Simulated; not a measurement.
**A Fermi-surface study of LuAl₃ (space group Pm-3m, No. 221)**

The calculation's input:

```yaml
crystal:
  lattice:
    - [4.16854226, 0.0, 0.0]
    - [0.0, 4.16854226, 0.0]
    - [0.0, 0.0, 4.16854226]
  atoms:
    - { symbol: Lu, position: [0.0, 0.0, 0.0] }
    - { symbol: Al, position: [0.0, 0.5, 0.5] }
    - { symbol: Al, position: [0.5, 0.5, 0.0] }
    - { symbol: Al, position: [0.5, 0.0, 0.5] }
basis:
  ecutwfc: 420
kpoints:
  mp_grid: { grid: [10, 10, 10] }
hamiltonian:
  xc: lda
scf:
  occupations: { method: gaussian, width: 0.05 }
output:
  forces: true
  eigenvalues: true
  eigenstates:
    nscf_kmesh: { grid: [28, 28, 28] }
    top_band: c6
    de_dk: true
    localisation: true
  stress: true
checkpoint:
  write: ck
  compress: false
  write_wavefunctions: false
  write_every: 100000
```

Command:

```sh
dft run input.yaml --threads 1 --pin off --max-ram 3072MiB --backend cpu --events-out ev --progress --plain --runs-dir out
```

Level of theory: DFT LDA, scalar-relativistic, plane waves, PAW; levels and slopes on a dense k mesh at the converged density. No spin polarisation. k mesh for the levels: 28×28×28. Cell and positions as given, without relaxation (residual pressure −4 GPa). The cell comes from a database of computed structures, not from a measurement.

Part 1: The sheets

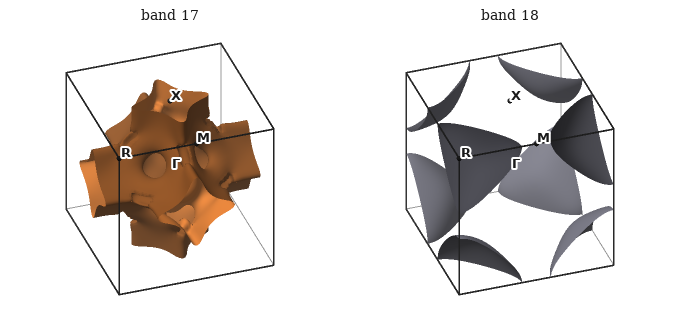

Computed Fermi surface of this crystal. Each panel holds one band. The brighter face of a sheet looks towards empty states.

**Describe the Fermi surface sheet by sheet.**

Two bands cross the Fermi level; this is a three-dimensional metal.

Band 17: an open hole network that joins neighbouring zones in all directions (21 % of the zone).
Band 18: one electron pocket centred at R (21 % of the zone).
A pocket cut by a face of the zone is counted once with the part on the opposite face.

Part 2: Weight on the atoms

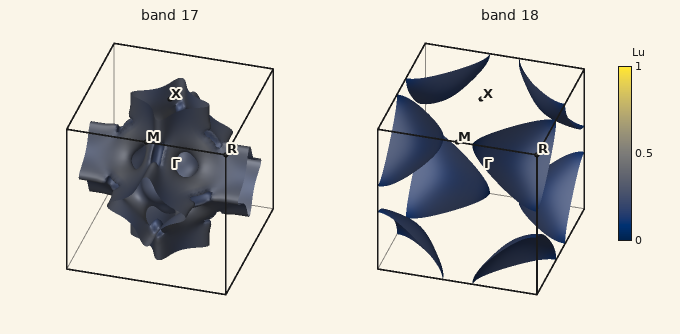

Fermi surface of this crystal, coloured by the weight of the states on Lu (Voronoi cells).

**On which elements do the states at the Fermi level lie?**

Band 17: Al (68 %) and Lu (32 %). Band 18: Al (79 %) and Lu (21 %).

Part 3: Speeds

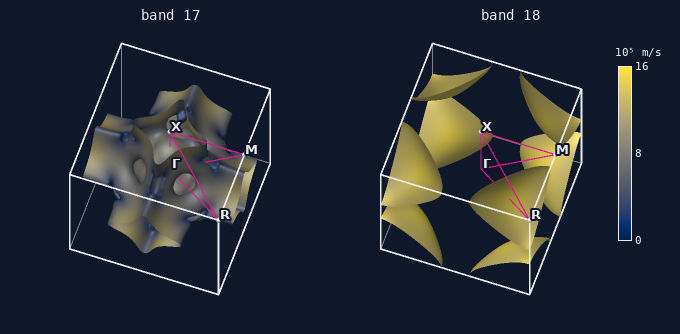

Fermi surface of this crystal, coloured by the Fermi speed.

**How fast are the electrons on each sheet?**

Band 17: 3.3 to 11 × 10⁵ m/s over most of the sheet, 6.5 × 10⁵ m/s on average over states. Band 18: 13 to 14 × 10⁵ m/s over most of the sheet, 13 × 10⁵ m/s on average over states.

**Which of these bands adds most to the density of states at the Fermi level?**

Band 17, with 1.2 of 1.5 states/eV per cell.

Part 4: Cuts and bands

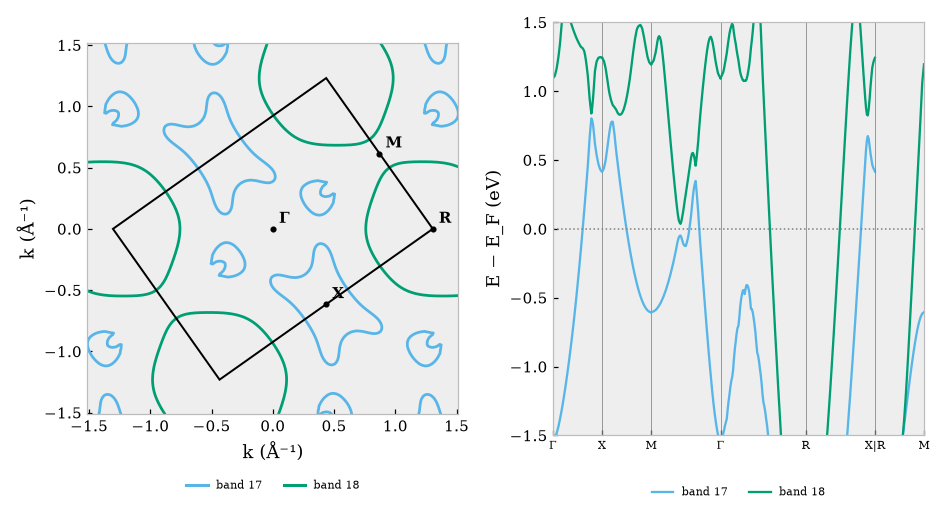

This crystal: cut through the Fermi surface in the plane through Γ, R and M, and the bands that cross the Fermi level.

**Give each band's level at the labelled points, in eV from the Fermi level.**

```
   band      Γ      R      M      X
band 17  below  below  −0.61  +0.42
band 18  +1.09  below  +1.20  +1.24
```

Negative values are filled states; "above" and "below" lie outside the plotted window.

Spin-orbit coupling is left out; with Lu it can split, shift or remove sheets. Necks and pockets thinner than about two mesh steps aren't resolved, so separate pockets may in truth be joined.

Time for the whole run: 54 s on 1 thread of Arm Neoverse V1, on a shared host, peak memory 0.72 GiB.
